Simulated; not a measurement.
## Run report: Ti$_{19}$ReO$_{20}$ (charge +1), single-point calculation (part 1 of 2)

Ti$_{19}$ReO$_{20}$ (defect cell, 40 atoms in the cell, total charge +1), computed with DFT PBE, scalar-relativistic, plane waves, PAW, spin-polarised.

The structure derives from an entry of the Crystallography Open Database. Figures and captions count atoms from 1; the log counts them from 0 in places.

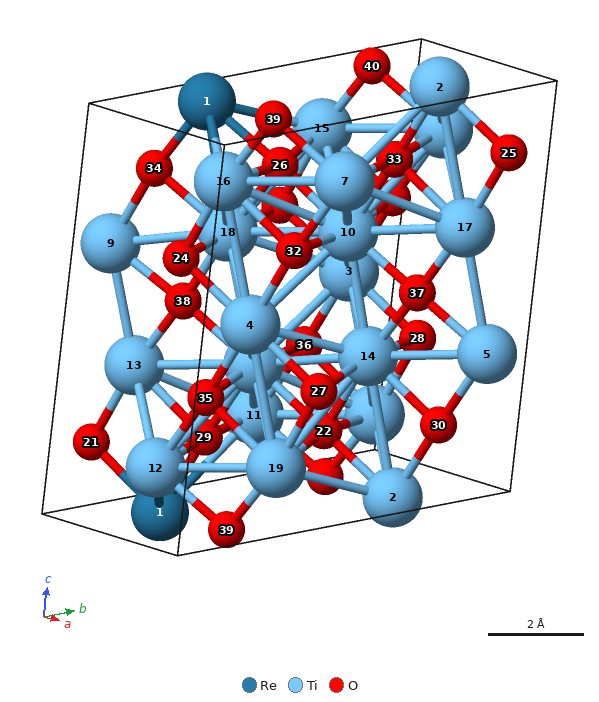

**Figure 1.** The structure (ball-and-stick view of the cell of the calculation, seen slightly off an axis; atoms are numbered from 1 in the order of the input). An atom can appear more than once, as a periodic image.

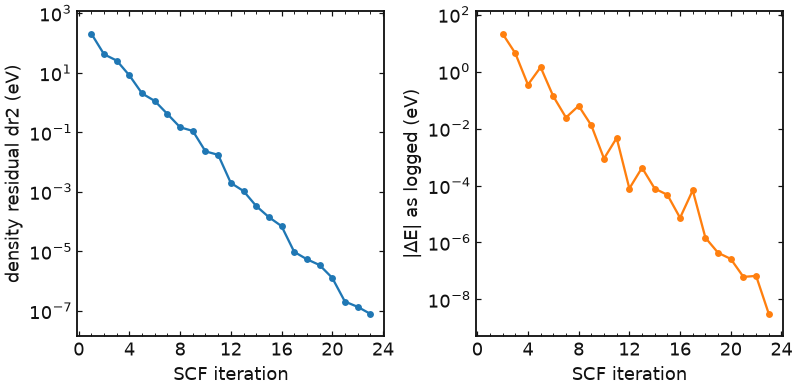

**Figure 2.** Convergence of the self-consistent field: density residual dr2 and size of the energy change against the SCF iteration. The residual falls at every step.

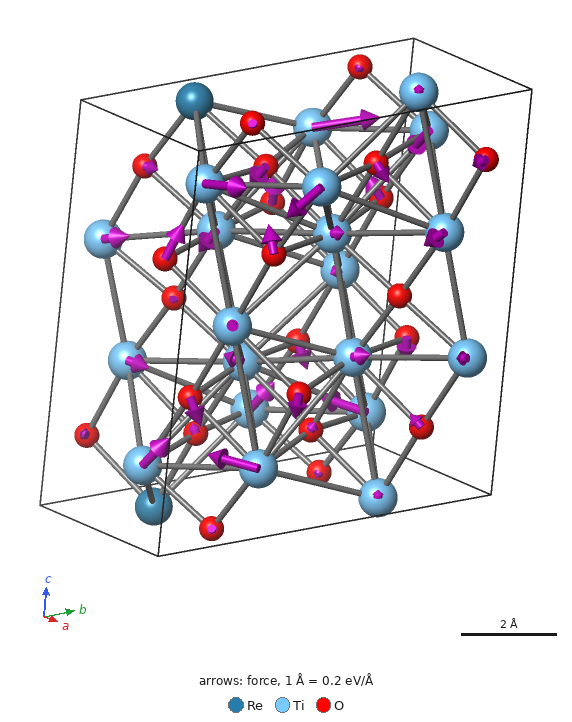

**Figure 3.** Forces on the atoms as pink arrows (ball-and-stick view of the cell of the calculation, seen slightly off an axis); the smallest are left out. The largest act on Ti15, Ti16 (0.30 eV/Å); Ti19, Ti20 (0.25 eV/Å); Ti7, Ti8 (0.22 eV/Å); Ti11 (0.20 eV/Å), among others. Atoms are counted from 1 in the order of the input and aren't labelled in the picture. The geometry is not a stationary point of this energy.

The input that produced these results follows, with the program's output.

Input file:
```yaml
crystal:
  lattice:
    - [-1.763556, 4.142, 5.58309]
    - [-1.763556, -4.142, 5.58309]
    - [7.576444, 0.0, 5.58309]
  atoms:
    - { symbol: Re, position: [0.2532924343, 0.2530400924, -0.0096253123], spin: 0.2 }
    - { symbol: Ti, position: [0.7494816759, 0.7491130293, -0.0005229532] }
    - { symbol: Ti, position: [0.2503493637, 0.7506990866, 0.4983976662] }
    - { symbol: Ti, position: [0.7508134661, 0.2501585203, 0.4983851102] }
    - { symbol: Ti, position: [0.9169642703, 0.9166646711, 0.3396339138] }
    - { symbol: Ti, position: [0.4176481236, 0.4174137584, 0.3429382223] }
    - { symbol: Ti, position: [0.918087165, 0.4175453855, 0.8375254058] }
    - { symbol: Ti, position: [0.417860553, 0.9177775205, 0.837496524] }
    - { symbol: Ti, position: [0.0813316565, 0.0810771042, 0.6545425114] }
    - { symbol: Ti, position: [0.5889671363, 0.5886581825, 0.6550663962] }
    - { symbol: Ti, position: [0.0828175963, 0.581586505, 0.1593166708] }
    - { symbol: Ti, position: [0.5818188275, 0.0826255248, 0.1593674103] }
    - { symbol: Ti, position: [0.1621052741, 0.1619363257, 0.3533166838] }
    - { symbol: Ti, position: [0.6617790397, 0.6615960963, 0.348258594] }
    - { symbol: Ti, position: [0.1584885272, 0.658373443, 0.8521276825] }
    - { symbol: Ti, position: [0.6587486087, 0.1580592057, 0.8521445294] }
    - { symbol: Ti, position: [0.8382115535, 0.8379193117, 0.6516998415] }
    - { symbol: Ti, position: [0.3302847012, 0.3300491004, 0.6692873937] }
    - { symbol: Ti, position: [0.8418137552, 0.3400924193, 0.1447002715] }
    - { symbol: Ti, position: [0.3404265769, 0.8414876567, 0.144713052] }
    - { symbol: O, position: [0.088685049, 0.0883177678, 0.1703780174], spin: 0.2 }
    - { symbol: O, position: [0.5852665416, 0.584899229, 0.1706508809] }
    - { symbol: O, position: [0.0857957184, 0.585746998, 0.6686592732] }
    - { symbol: O, position: [0.5860046167, 0.085488616, 0.6686519961] }
    - { symbol: O, position: [0.9145052135, 0.9140909732, 0.8294051324] }
    - { symbol: O, position: [0.4263824204, 0.4260186646, 0.8253025217], spin: 0.2 }
    - { symbol: O, position: [0.915194721, 0.4134074772, 0.3267122072] }
    - { symbol: O, position: [0.4135820134, 0.9150305572, 0.3266995614] }
    - { symbol: O, position: [0.3300793711, 0.3298545198, 0.1688993173], spin: 0.2 }
    - { symbol: O, position: [0.8301775169, 0.83001776, 0.1713672094] }
    - { symbol: O, position: [0.3273341806, 0.8253199133, 0.6739373973] }
    - { symbol: O, position: [0.8255740293, 0.327032789, 0.6739624277] }
    - { symbol: O, position: [0.6706153007, 0.6703363579, 0.8268820409] }
    - { symbol: O, position: [0.1569373369, 0.1566259842, 0.8330210838], spin: 0.2 }
    - { symbol: O, position: [0.6726780872, 0.1726653796, 0.3247788873] }
    - { symbol: O, position: [0.1729736532, 0.6724347661, 0.3247428052] }
    - { symbol: O, position: [0.7522037286, 0.7518162745, 0.4972528128] }
    - { symbol: O, position: [0.2512485124, 0.2510030347, 0.5048114926] }
    - { symbol: O, position: [0.7499887642, 0.2495571239, -0.0009133412] }
    - { symbol: O, position: [0.2498567286, 0.7497017977, -0.0009072739] }
magnetization:
  spin_polarized: true
total_charge: 1
basis:
  ecutwfc: 420
  fft_grid_basis: typed
kpoints:
  mp_grid: { grid: [2, 2, 2] }
hamiltonian:
  xc: pbe
  pseudopotentials: { kind: paw }
scf:
  occupations: { method: gaussian, width: 0.05 }
output:
  forces: true
  stress: false
  eigenvalues: true
  bader: true
  write_density: true
  volumetric_format: npy
  populations: true
```

Command:
```bash
dft run input.yaml --threads 4 --pin off --max-ram 10240MiB --backend cpu --events-out ev --progress --plain --runs-dir out
```

Log:
```
Engine: dft, x86_64-unknown-linux-gnu
Pseudopotentials: kind: paw
Pseudopotential: Re, paw, valence charge 15, recommended cutoff 420 eV (normal), Re.paw
Pseudopotential: Ti, paw, valence charge 12, recommended cutoff 420 eV (normal), Ti.paw
Pseudopotential: O, paw, valence charge 6, recommended cutoff 420 eV (normal), O.paw
Functional definition: PBE
  parameter kappa = 0.804
  parameter beta = 0.06672455060314922
  exchange = pbe_x(kappa = kappa, mu = beta*pi^2/3)
  correlation = pbe_c(beta = beta)
Crystal: 40 atoms, lattice volume = 431.978 Å³
Basis set: ecut = 420 eV, 8403 PW (Γ), exchange–correlation on 96×96×128 points (8 copies of the dense FFT grid, shifted against one another)
Bands: 222, of which v1, the nominal top of the filled ones, is band 181 counted from 1 (180 counted from 0)
Symmetry: 1 space group operations
Space group: P1 (ITA 1), of the structure as read, at distance tolerance 7.6e-5 Å
Magnetic group: BNS 1.1 (UNI 1), of the structure as read, at distance tolerance 7.6e-5 Å
k-points: 8
Non-local potential: Re, projectors of the file, l = 0: 3, l = 1: 2, l = 2: 2, l = 3: 1
Non-local potential: Ti, projectors of the file, l = 0: 3, l = 1: 2, l = 2: 3, l = 3: 1
Non-local potential: O, projectors of the file, l = 0: 2, l = 1: 2, l = 2: 1
PAW form: soft (Blöchl's): semilocal exchange-correlation on the pseudo side does not see the compensation charge
PAW one-centre angular grid: Re, 590 points (default); XC on 64 Gauss nodes
PAW one-centre angular grid: Ti, 590 points (default); XC on 64 Gauss nodes
PAW one-centre angular grid: O, 110 points (default); XC on 64 Gauss nodes
Initial density: superposition of atomic densities (chi_scale 0.1, normalization cell, long waves kept (reshape's long-wave potential 0.21 eV rms))
Starting moments: Σ|m| = 1 μB on 5 of 40 sites
Initial wavefunctions: pseudopotential atomic-orbital guess
Functional: x = pbe(κ = 0.804, μ = 0.2195149727645171), c = pbe(β = 0.06672455060314922)
SCF iter   1: F=—  HF=-69800.791047 eV  |F-HF|=—  |Δ(HF+E_count)|=         —  Δρ=7.66e-2 (↑7.66e-2 ↓7.32e-2)  dr2=2.04e2  dr2_m=9.75e-2  M=0.083 μB ∫|m|=0.238 μB  β_m=0.30  ethr=3.10e-3  ⟨swp⟩=6.0  Hψ=13060  notcnv=0
Mixer restart at iter 1: flushing history
preconditioner: auto → Kerker (q_TF=auto, 2.649 Å⁻¹)  [metal: Δε(μ)=0.004 eV  Ē_g=8.084 eV  σ=0.050 eV  W_gap=0.05  n_scr=138 (ndim 8)  ℏωp=25.4 eV  f_vac=0.000  D(μ)=18.05/eV (n_scr^D=150)]
spin=Collinear: Kerker preconditioning applied to the charge; magnetization (m = ρ↑ − ρ↓) channel mixes plain (no charge-response kernel on spin).
SCF iter   2: F=—  HF=-69779.607272 eV  |F-HF|=—  |Δ(HF+E_count)|=    2.12e1  Δρ=3.13e-2 (↑3.13e-2 ↓2.88e-2)  dr2=4.15e1  dr2_m=6.04e-2  M=0.058 μB ∫|m|=0.156 μB  β_m=0.33  ethr=3.10e-3  ⟨swp⟩=3.0  Hψ=7043  notcnv=0  defer=482
SCF iter   3: F=—  HF=-69775.197638 eV  |F-HF|=—  |Δ(HF+E_count)|=    4.41e0  Δρ=1.98e-2 (↑1.96e-2 ↓1.98e-2)  dr2=2.55e1  dr2_m=2.76e-2  M=0.017 μB ∫|m|=0.116 μB  β_m=0.46  ethr=3.10e-3  ⟨swp⟩=2.1  Hψ=5550  notcnv=0  defer=500
SCF iter   4: F=—  HF=-69774.852347 eV  |F-HF|=—  |Δ(HF+E_count)|=   3.45e-1  Δρ=1.23e-2 (↑1.18e-2 ↓1.23e-2)  dr2=8.09e0  dr2_m=2.39e-3  M=-0.000 μB ∫|m|=0.064 μB  β_m=0.52  ethr=3.10e-3  ⟨swp⟩=2.8  Hψ=5313  notcnv=0  defer=500
SCF iter   5: F=—  HF=-69773.437281 eV  |F-HF|=—  |Δ(HF+E_count)|=    1.42e0  Δρ=7.00e-3 (↑6.99e-3 ↓7.00e-3)  dr2=2.00e0  dr2_m=8.66e-4  M=-0.004 μB ∫|m|=0.019 μB  β_m=0.56  ethr=2.24e-3  ⟨swp⟩=2.3  Hψ=5557  notcnv=0  defer=497
SCF iter   6: F=—  HF=-69773.302597 eV  |F-HF|=—  |Δ(HF+E_count)|=   1.35e-1  Δρ=5.70e-3 (↑5.64e-3 ↓5.70e-3)  dr2=1.12e0  dr2_m=5.40e-4  M=-0.003 μB ∫|m|=0.016 μB  β_m=0.58  ethr=5.53e-4  ⟨swp⟩=3.4  Hψ=4209  notcnv=0  defer=491
SCF iter   7: F=—  HF=-69773.326905 eV  |F-HF|=—  |Δ(HF+E_count)|=   2.43e-2  Δρ=3.28e-3 (↑3.25e-3 ↓3.28e-3)  dr2=4.07e-1  dr2_m=1.92e-4  M=-0.002 μB ∫|m|=0.013 μB  β_m=0.59  ethr=3.10e-4  ⟨swp⟩=2.5  Hψ=4424  notcnv=0  defer=492
SCF iter   8: F=—  HF=-69773.389584 eV  |F-HF|=—  |Δ(HF+E_count)|=   6.27e-2  Δρ=2.10e-3 (↑2.07e-3 ↓2.10e-3)  dr2=1.46e-1  dr2_m=2.75e-5  M=-0.000 μB ∫|m|=0.007 μB  β_m=0.66  ethr=1.12e-4  ⟨swp⟩=2.0  Hψ=4358  notcnv=0  defer=492
SCF iter   9: F=—  HF=-69773.402503 eV  |F-HF|=—  |Δ(HF+E_count)|=   1.29e-2  Δρ=1.80e-3 (↑1.79e-3 ↓1.80e-3)  dr2=1.10e-1  dr2_m=5.15e-6  M=-0.000 μB ∫|m|=0.005 μB  β_m=0.62  ethr=4.03e-5  ⟨swp⟩=2.0  Hψ=4836  notcnv=0  defer=492
SCF iter  10: F=—  HF=-69773.403384 eV  |F-HF|=—  |Δ(HF+E_count)|=   8.82e-4  Δρ=8.13e-4 (↑8.12e-4 ↓8.13e-4)  dr2=2.26e-2  dr2_m=6.90e-7  M=-0.000 μB ∫|m|=0.003 μB  β_m=0.73  ethr=3.04e-5  ⟨swp⟩=1.9  Hψ=3976  notcnv=0  defer=492
SCF iter  11: F=—  HF=-69773.408049 eV  |F-HF|=—  |Δ(HF+E_count)|=   4.66e-3  Δρ=7.11e-4 (↑7.10e-4 ↓7.11e-4)  dr2=1.73e-2  dr2_m=5.88e-8  M=0.000 μB ∫|m|=0.001 μB  β_m=0.65  ethr=6.23e-6  ⟨swp⟩=2.0  Hψ=4954  notcnv=0  defer=494
SCF iter  12: F=—  HF=-69773.408128 eV  |F-HF|=—  |Δ(HF+E_count)|=   7.85e-5  Δρ=2.59e-4 (↑2.57e-4 ↓2.59e-4)  dr2=1.96e-3  dr2_m=1.26e-7  M=0.000 μB ∫|m|=0.001 μB  β_m=0.72  ethr=4.77e-6  ⟨swp⟩=2.0  Hψ=4074  notcnv=0  defer=494
SCF iter  13: F=—  HF=-69773.408548 eV  |F-HF|=—  |Δ(HF+E_count)|=   4.20e-4  Δρ=1.82e-4 (↑1.81e-4 ↓1.82e-4)  dr2=1.05e-3  dr2_m=1.80e-8  M=0.000 μB ∫|m|=0.000 μB  β_m=0.66  ethr=5.41e-7  ⟨swp⟩=2.0  Hψ=4914  notcnv=0  defer=494
SCF iter  14: F=—  HF=-69773.408626 eV  |F-HF|=—  |Δ(HF+E_count)|=   7.80e-5  Δρ=1.06e-4 (↑1.06e-4 ↓1.06e-4)  dr2=3.29e-4  dr2_m=1.26e-8  M=0.000 μB ∫|m|=0.000 μB  β_m=0.64  ethr=2.91e-7  ⟨swp⟩=2.0  Hψ=4740  notcnv=0  defer=494
SCF iter  15: F=—  HF=-69773.408673 eV  |F-HF|=—  |Δ(HF+E_count)|=   4.71e-5  Δρ=5.86e-5 (↑5.86e-5 ↓5.86e-5)  dr2=1.39e-4  dr2_m=8.47e-9  M=0.000 μB ∫|m|=0.000 μB  β_m=0.62  ethr=9.08e-8  ⟨swp⟩=2.0  Hψ=4738  notcnv=0  defer=494
SCF iter  16: F=—  HF=-69773.408680 eV  |F-HF|=—  |Δ(HF+E_count)|=   7.34e-6  Δρ=4.34e-5 (↑4.32e-5 ↓4.34e-5)  dr2=6.93e-5  dr2_m=1.88e-9  M=0.000 μB ∫|m|=0.000 μB  β_m=0.52  ethr=3.85e-8  ⟨swp⟩=2.0  Hψ=4842  notcnv=0  defer=494
SCF iter  17: F=—  HF=-69773.408748 eV  |F-HF|=—  |Δ(HF+E_count)|=   6.78e-5  Δρ=1.52e-5 (↑1.52e-5 ↓1.52e-5)  dr2=9.42e-6  dr2_m=4.98e-10  M=0.000 μB ∫|m|=0.000 μB  β_m=0.67  ethr=1.92e-8  ⟨swp⟩=2.0  Hψ=4572  notcnv=0  defer=494
SCF iter  18: F=—  HF=-69773.408750 eV  |F-HF|=—  |Δ(HF+E_count)|=   1.47e-6  Δρ=1.00e-5 (↑1.00e-5 ↓9.98e-6)  dr2=5.33e-6  dr2_m=1.27e-10  M=0.000 μB ∫|m|=0.000 μB  β_m=0.77  ethr=2.60e-9  ⟨swp⟩=2.0  Hψ=4344  notcnv=0  defer=494
SCF iter  19: F=—  HF=-69773.408750 eV  |F-HF|=—  |Δ(HF+E_count)|=   4.35e-7  Δρ=1.03e-5 (↑1.03e-5 ↓1.03e-5)  dr2=3.40e-6  dr2_m=2.68e-11  M=0.000 μB ∫|m|=0.000 μB  β_m=0.63  ethr=1.47e-9  ⟨swp⟩=2.0  Hψ=6130  notcnv=0  defer=494
SCF iter  20: F=—  HF=-69773.408750 eV  |F-HF|=—  |Δ(HF+E_count)|=   2.65e-7  Δρ=6.16e-6 (↑6.14e-6 ↓6.16e-6)  dr2=1.26e-6  dr2_m=1.74e-11  M=0.000 μB ∫|m|=0.000 μB  β_m=0.50  ethr=9.39e-10  ⟨swp⟩=2.0  Hψ=4576  notcnv=0  defer=494
SCF iter  21: F=—  HF=-69773.408750 eV  |F-HF|=—  |Δ(HF+E_count)|=   6.21e-8  Δρ=1.95e-6 (↑1.94e-6 ↓1.95e-6)  dr2=2.01e-7  dr2_m=1.51e-11  M=0.000 μB ∫|m|=0.000 μB  β_m=0.62  ethr=3.48e-10  ⟨swp⟩=2.0  Hψ=3840  notcnv=0  defer=494
SCF iter  22: F=—  HF=-69773.408750 eV  |F-HF|=—  |Δ(HF+E_count)|=   6.72e-8  Δρ=1.64e-6 (↑1.63e-6 ↓1.64e-6)  dr2=1.34e-7  dr2_m=5.61e-12  M=0.000 μB ∫|m|=0.000 μB  β_m=0.58  ethr=5.55e-11  ⟨swp⟩=2.0  Hψ=6126  notcnv=0  defer=494
SCF iter  23: F=-69773.408750 eV  HF=-69773.408750 eV  |F-HF|=6.19e-8  |Δ(HF+E_count)|=   3.14e-9  Δρ=1.24e-6 (↑1.24e-6 ↓1.24e-6)  dr2=7.79e-8  dr2_m=1.31e-12  M=0.000 μB ∫|m|=0.000 μB  ethr=2.76e-11  ⟨swp⟩=14.4  Hψ=17812  notcnv=0
SCF 1 converged in 23 iterations: F = -69773.408750 eV  dr2 = 7.79e-8
  greatest PAW one-centre occupation: 1.000 electrons in one spin orbital (limit 2), on the Re atom at site 0 (counted from 0), in its partial waves of l = 0
WARN: the starting moments were not kept: the SCF closed with an absolute magnetisation of 6.4e-6 μB, where they sum to 1 μB in size (5 sites). That is at most 0.1 of that sum. Measured as dr2_m measures the in/out step, that magnetisation stands 1.1e-12 eV from none, at or under the dr2_threshold of 1.0e-7 eV: it is no larger than a step whose dr2_m would equal this threshold. The system may hold no moment; this SCF shows only that its start led to no more than that. To try another start: raise the starting moments (crystal.atoms[].spin, magnetization.per_species, magnetization.initial_magnetization, or on a non-collinear deck that types none of these the spinor_matrix: blocks that start its atoms; where the total moment is fixed, keep their sum and leave initial_magnetization as it is; typed ones take the place of any that the run laid by itself, positive ones on a crystal's lanthanoids without a Hubbard term where scf.initial_density.shell_occupations: [] is typed) or, if the notice of its spin-set hold's release reads "site moments contracting" or "site moments show no strong build", lengthen the hold (scf.mixing.spin_hold: { on: { confirm: 4 } }). Each may lead to a state that holds a moment. A second SCF, from the converged charge density, with the starting moments and any scf.initial_density.shell_occupations laid on it anew, would have followed, and was not run: the deck does not ask for one (magnetization.retry_lost_moments is false, the default). To let it run, set magnetization.retry_lost_moments: true and run the deck again, where that key's refused combinations let it; where memory then withholds it, that run's warning says so.
SCF converged after 23 iterations
Magnetization: 0.0000 μB (181.0000 up, 181.0000 down)
Absolute magnetization: 0.0000 μB (∫|ρ↑−ρ↓|, with the PAW one-centre terms)
Spin contamination: 0.0000 ħ² per cell (⟨S²⟩ above its minimum at these occupations)
Per-site moments (μB) at R_I (Å): [(-3.724989691429195e-7, 0.8727507856360806), (-9.184721183598441e-8, 0.8544378293791024), (-1.2513328107004012e-7, 0.8540046114270317), (-1.2083802843247462e-7, 0.8540652967758824), (1.7394672481390842e-7, 0.8326333751722685), (2.4816216663385655e-7, 0.8452776217599505), (-6.829533525444256e-8, 0.8503987467818788), (-1.4471048124969713e-7, 0.85044465216202), (-3.372889007724941e-7, 0.8385546596805155), (2.7656940871952735e-7, 0.827399397996665), (4.745072046890005e-8, 0.8465665798209112), (4.074559365005752e-8, 0.8465693575880933), (2.0473213724853805e-7, 0.8335333876078507), (-2.277047027512045e-7, 0.8294867304646212), (6.573793444945317e-8, 0.8264086303941707), (-5.218749520790069e-8, 0.8264078993654103), (-3.1428567731600234e-9, 0.8327104371586881), (3.107429412115606e-7, 0.8432486671871002), (2.3543107319968197e-7, 0.8212719625482996), (1.9982509698604316e-7, 0.8212856994897654), (-1.3003280966697106e-7, 0.857290760653869), (4.240204923180561e-9, 0.8544378293791024), (6.648980015382914e-9, 0.854521775828782), (4.869041520576424e-9, 0.8544868286091325), (3.9596810049946316e-8, 0.8549906353953385), (-1.1443447146225944e-7, 0.8474627037008341), (-4.060105086926577e-9, 0.8540652967758824), (-4.34999292497098e-9, 0.8540046114270317), (-1.0479614550754597e-7, 0.8532446013795146), (2.4097665153682615e-8, 0.8570867199283561), (5.118842535958745e-9, 0.8549770944007392), (7.062811049984573e-9, 0.8548819421341857), (3.2442334269532264e-8, 0.8555115757543852), (-1.0671146734477361e-7, 0.856086362510235), (-1.1218974320763657e-8, 0.8565133895828901), (-1.1424523452650484e-8, 0.8563828513662036), (3.55392806047517e-9, 0.827399397996665), (1.0233271116839477e-8, 0.8335333876078507), (6.180997493953967e-8, 0.8212719625482996), (5.879221000657305e-8, 0.8212856994897654)]
Free energy (F): -69773.408750 eV
Harris-Foulkes:  -69773.408750 eV  (|F-HF|=6.19e-8)
Internal energy: -69773.399647 eV  (E = F + TS)
E sigma→0 (E₀):  -69773.404198 eV
Entropy (-TS):   -0.009103 eV (-0.228 meV/atom)
Fermi energy:    14.912045 eV
--- Per-component energies (eV) ---
  E_band       = -2724.861915
  E_kinetic    = 9247.732998
  E_local      = -21715.287776  (includes V_loc(G=0)·N_el)
  E_nonlocal   = 1143.571940
  E_hartree    = 8606.266643
  E_xc         = -3743.530661
  E_vxc        = -4522.565986  (∫ρ·V_xc dr)
  E_paw        = -31718.219556  (= ΣΔE_a)
  E_vpaw       = -4090.897082  (= ΣTr[D̂ρ^β])
  E_aug_tail   = 0.050770  (compensation charges beyond the density's cutoff)
  E_ewald      = -31593.984005
  E_smearing   = -0.009103  (= −TS)
  E_closure    = 0.000000  (closes the sum)
  E_deformation_potential = 22.910025  (in the stress; not in F)
  Σ components = -69773.408750   (vs F -69773.408750, Δ=0.00e0)
```

Cost: the run behind this (40 atoms in its input) took 78 s of wall time on 4 threads of AMD EPYC 9R45 (Zen 5), with a peak memory of 2.8 GiB. The host was shared, and the program was a development build.
